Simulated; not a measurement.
# MgZn₂O₃: what the fields show

The calculation's input:

```
crystal:
  lattice:
    - [3.0479093953, 0.0, 0.0]
    - [-1.5239546977, 2.6395669648, 0.0]
    - [0.0, 0.0, 7.4380249484]
  atoms:
    - { symbol: Mg, position: [0.0, 0.0, 0.0] }
    - { symbol: Zn, position: [0.3333333333, 0.6666666667, 0.6686375892] }
    - { symbol: Zn, position: [0.6666666667, 0.3333333333, 0.3313624108] }
    - { symbol: O, position: [0.3333333333, 0.6666666667, 0.1605454557] }
    - { symbol: O, position: [0.6666666667, 0.3333333333, 0.8394545443] }
    - { symbol: O, position: [0.0, 0.0, 0.5] }
basis:
  ecutwfc: 420
kpoints:
  mp_grid: { grid: [12, 12, 4] }
  band_path:
    path:
      - [[0.0, 0.0, 0.0], [0.5, 0.0, 0.0], [0.33333333, 0.33333333, 0.0], [0.0, 0.0, 0.0], [0.0, 0.0, 0.5], [0.5, 0.0, 0.5], [0.33333333, 0.33333333, 0.5], [0.0, 0.0, 0.5]]
      - [[0.5, 0.0, 0.5], [0.5, 0.0, 0.0]]
      - [[0.33333333, 0.33333333, 0.5], [0.33333333, 0.33333333, 0.0]]
    npoints: 14
hamiltonian:
  xc: pbe
scf:
  occupations: { method: gaussian, width: 0.02 }
  n_extra_bands: 15
output:
  forces: true
  stress: true
  eigenvalues: true
  populations: true
  dos: { projected: true, de: 0.02, nscf_kmesh: { grid: [18, 18, 6] } }
  bader: true
  write_density: true
  write_potential: true
  elf: true
  volumetric_format: npy
```

Command:

```sh
dft run input.yaml --threads 1 --pin off --max-ram 2560MiB --backend cpu --events-out ev --progress --plain --runs-dir out
```

Below, planes, directions and counts refer to the conventional cell (a = 3.05 Å, b = 3.05 Å, c = 7.44 Å, α = 90.00°, β = 90.00°, γ = 120.00°).

Space group P-3m1; a structure generated by program, which may or may not match a known phase.

These are results of an electronic-structure code, DFT PBE, scalar-relativistic, plane waves, PAW, not measurements.

Core electrons are frozen (PAW), and the valence fields are smoothed inside the atomic spheres.

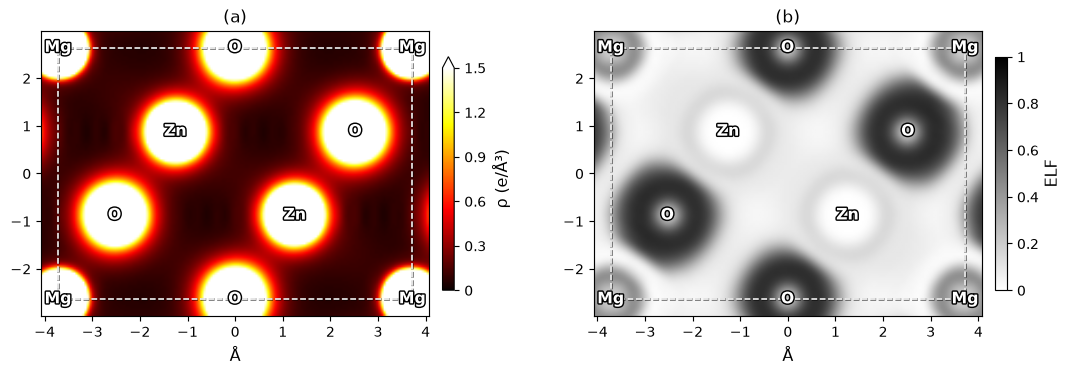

Figure 1. (a) valence charge density (pseudo); (b) electron localisation function on the (110) plane of the conventional cell.

### Read the bonding off the picture.

Atoms in the plane: Mg, Zn and O.
Mg–O (2.13 Å): ρ is about 0.31 e/Å³ halfway; the ELF peaks at about 0.85 in the valence shell of O, 0.6 Å from its nucleus, and is about 0.30 at the midpoint: an ionic contact with no shared pair.
Zn–O (2.16 Å): ρ is about 0.39 e/Å³ halfway; the ELF peaks at about 0.80 in the valence shell of O, 0.6 Å from its nucleus, and is about 0.15 at the midpoint: no localised pair shows between them.
Between the atoms the lowest density in this plane is 0.05 e/Å³.

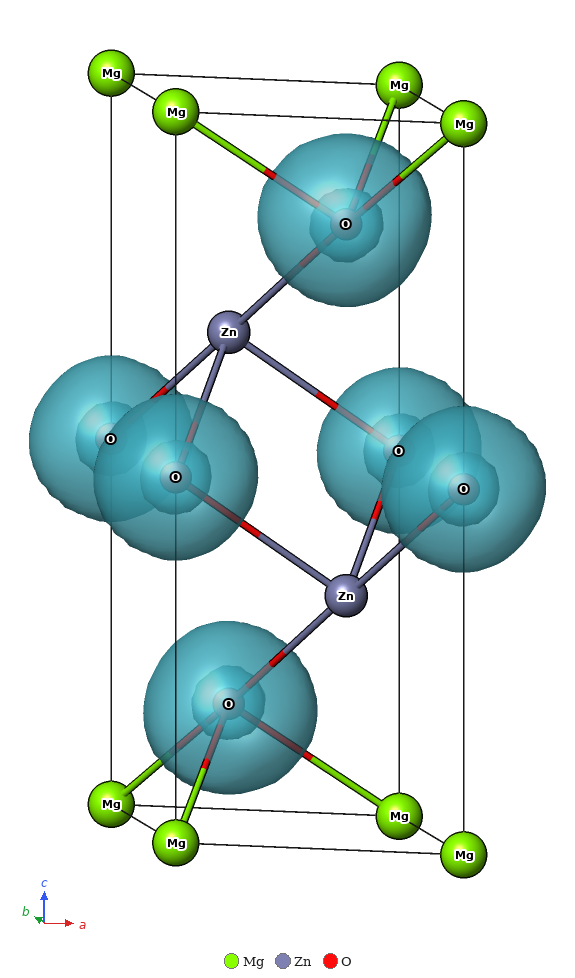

Figure 2. Isosurface of the ELF at 0.7 (cyan), seen slightly off an axis. Core shells and regions of very low density are left out. Sticks mark near contacts.

### Identify the bonds, lone pairs and shells in this picture.

The ELF exceeds this value in three regions wrapped around O (the valence shell of each), counted in one cell of 6 atoms. Any copies at cell faces, edges or corners count once.

### How much charge does the calculation move between the atoms?

Electrons move from Mg and Zn towards O. Bader charges: Mg +1.72, Zn +1.25 and O −1.48 to −1.26 e.

### Metal or insulator at this level of theory?

It is gapped, with a Kohn–Sham gap of 1.7 eV on the k-point mesh (the band edges may lie off the mesh, which would make the gap smaller).

Run time: the PBE single point behind this (6 atoms in its input) took 83 s (wall time) on one thread of AMD EPYC 7R43 (Zen 3), with a peak memory of 0.57 GiB. The host was shared with other jobs. The program was a development build.
